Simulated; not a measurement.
A structure file:

```
O Ni
1.0
     4.09897    0.00000    0.00000
     0.00000    4.09897    0.00000
     0.00000    0.00000    4.18262
O Ni
4 4
Direct
  0.50000 0.00000 0.00000
  0.00000 0.50000 0.00000
  0.00000 0.00000 0.50000
  0.50000 0.50000 0.50000
  0.00000 0.00000 0.00000
  0.50000 0.50000 0.00000
  0.50000 0.00000 0.50000
  0.00000 0.50000 0.50000
```

**Summarise the structure in words.**

Chemical formula NiO. Strictly the space group is I4/mmm (No. 139, within 0.01 Å). It is a distorted form of a face-centred cubic structure, space group Fm-3m (No. 225) within 0.25 Å: rock salt (NaCl type). One cell contains 4 Ni, 4 O, 8 atoms in all. Around each O lie six Ni in an octahedral arrangement at 2.05 to 2.09 Å. The coordination shell of Ni holds six O in an octahedral arrangement at 2.05 to 2.09 Å. The bonds build a three-dimensional framework.

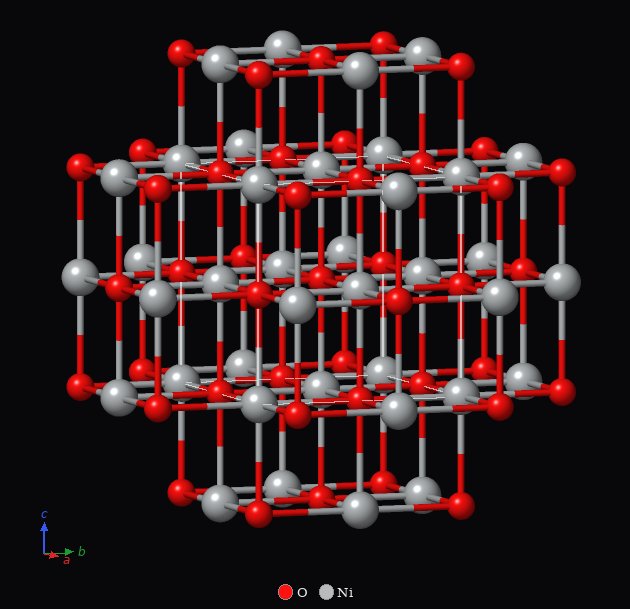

A ball-and-stick rendering, viewed slightly off an axis. The edges of the drawn cell (a repeat of the simulation cell) are marked. The bonded neighbours beyond the faces are included.

It goes back to a structure as deposited in the Crystallography Open Database. The cell was then strained or its atoms displaced on purpose. A calculation with the program used it as input.

At this level of theory the cell isn't at rest (compressed, at 13 GPa), so its distances can differ from those at equilibrium, the more so the softer the solid.

Run time: the run behind this (2 atoms in its input) took 1.9 min of wall time on one thread of Intel Xeon Platinum 8488C (Sapphire Rapids), with a peak memory of 1.5 GiB. The command was `dft run input.yaml --threads 1 --pin off --max-ram 3072MiB --backend cpu --events-out ev --progress --plain --runs-dir out`. The host was shared with other jobs. The program was a development build.
